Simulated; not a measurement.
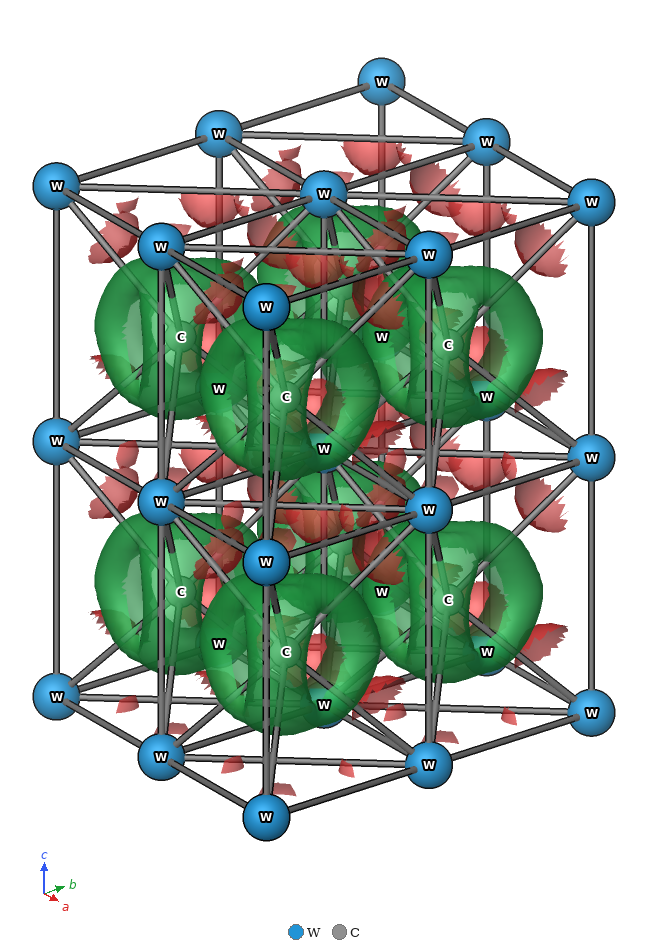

*WC. Density of the crystal less the sum of free-atom densities: green surfaces at +0.08 and red ones at −0.08 e/Å³, in the conventional cell, repeated, seen slightly off an axis (the regions close to the nuclei are left out). Cores are masked to 1.0 Å (W) and 0.6 Å (C).*

Space group P-6m2; the calculation finds a residual pressure of about 5 GPa at this fixed cell.

Level of theory: DFT PBE, scalar-relativistic, plane waves, PAW.

The plotted fields are those of the smooth pseudo-waves, so they aren't physical inside the PAW spheres.

Question: Where does charge go when the atoms form this crystal?

Answer: C–W (2.20 Å): Δρ is +0.05 e/Å³ at the midpoint (close to a masked core, so read it with care).
- W–W (2.84 Å): Δρ is +0.018 e/Å³ at the midpoint.
- Over the whole cell, outside the masked cores, the largest gain, 0.13 e/Å³, lies 0.8 Å from a carbon nucleus and 1.4 Å from a tungsten one, and the largest loss lies at the edge of the masked core of W.
- The rearranged charge, half the integral of |Δρ|, is about 0.24 e an atom.
- Bader charges: W +1.42 and C −1.42 e.

Cost of the run: 36 s on 1 thread of Arm Neoverse N1, with other jobs on the host, peak memory 0.34 GiB.
